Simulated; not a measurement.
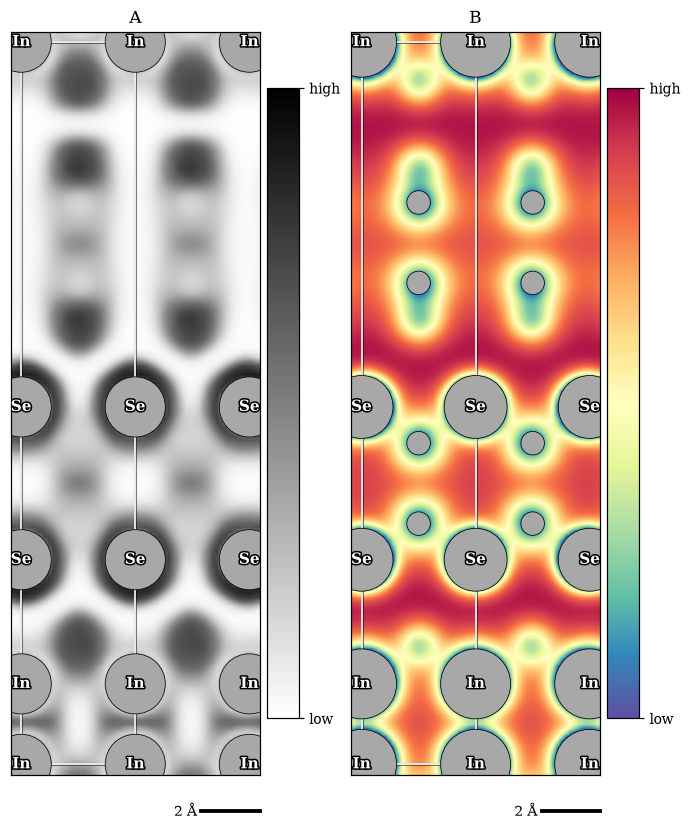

InSe: 2 fields on the (100) plane of the conventional cell, with unlabelled colour scales. Grey discs cover the atomic cores.

Space group R3m; not relaxed (largest force 0.8 eV/Å); computed pressure about 7 GPa in this cell.

Level of theory: Kohn-Sham DFT of a periodic cell, PBE, SPMS NC.

The panels show electron localisation function and electrostatic potential energy of an electron in some order. Assign them.

Panel A: electron localisation function. Panel B: electrostatic potential energy of an electron (low next to the atoms, rising into the space between them). From the grid: In–In (2.76 Å): the ELF reaches about 0.55 near the midpoint.

The PBE single point behind this (4 atoms in its input) needed 19 s of wall time on 2 threads of Intel Xeon Platinum 8581C (Emerald Rapids), with a peak memory of 0.72 GiB. The host was shared with other jobs. The program was a development build.
